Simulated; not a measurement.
## Single-point calculation of MoSe2

MoSe2 (slab, 6 atoms in the cell), set up with DFT, PBE, dispersion d3bj, plane waves, PAW, PAW set soft_1.

The structure derives from an entry of the Crystallography Open Database.

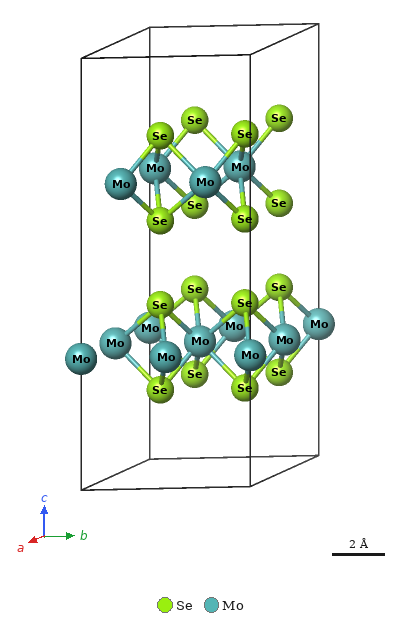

**Figure 1.** The input geometry (ball-and-stick view of the 2 × 2 repeat of the cell, with the vacuum cut short, seen slightly off an axis). An atom can appear more than once, as a periodic image. Near neighbours in the periodic cell (some may lie outside the picture): Se has 3 Mo at 2.53 Å; Mo has 6 Se at 2.53 Å.

**Input file**
```yaml
crystal:
  lattice:
    - [3.2820569374, 0.0, 0.0]
    - [-1.6410284687, 2.8423446844, 0.0]
    - [0.0, 0.0, 24.2000048292]
  atoms:
    - { symbol: Se, position: [0.3333333333, 0.6666666667, 0.1859503761] }
    - { symbol: Mo, position: [0.0, 0.0, 0.2551640313] }
    - { symbol: Se, position: [0.3333333333, 0.6666666667, 0.3243802003] }
    - { symbol: Se, position: [0.3333333333, 0.6666666667, 0.4611570325] }
    - { symbol: Mo, position: [0.6666666667, 1.3333333333, 0.5303706877] }
    - { symbol: Se, position: [0.3333333333, 0.6666666667, 0.5995868568] }
basis:
  ecutwfc: 420
kpoints:
  mp_grid: { grid: [9, 9, 1] }
hamiltonian:
  xc: pbe
  pseudopotentials: { kind: paw, paw: { folder: soft_1 } }
  dispersion: d3bj
scf:
  occupations: { method: gaussian, width: 0.05 }
  convergence: { dr2_threshold: 0.0 }
  max_iter: 75
output:
  forces: true
  eigenvalues: true
efield:
  axis: 3
  dipole_correction: true
  ramp_width: 0.04
```

Run on 2 threads of Arm Neoverse V2, 24 GiB of memory available, shared host.

Launched with:
```bash
dft run input.yaml --threads 2 --pin off --max-ram 6144MiB --backend cpu --events-out ev --progress --plain --runs-dir out
```

**Log**
```
Error: invalid value for `scf.convergence.dr2_threshold`: must be finite and > 0; got 0 eV
```

**What the run reported**

```csv
quantity,value
outcome,refused by the program
```

**What went wrong**

A setting was made wrong on purpose: a threshold that can't be met (`scf.convergence.dr2_threshold`). The program refused the input: “invalid value for `scf.convergence.dr2_threshold`: must be finite and > 0; got 0 eV”

The run behind this (6 atoms in its input) lasted 0.02 s of wall time on 2 threads of Arm Neoverse V2. The machine was shared, and the program was a development build.
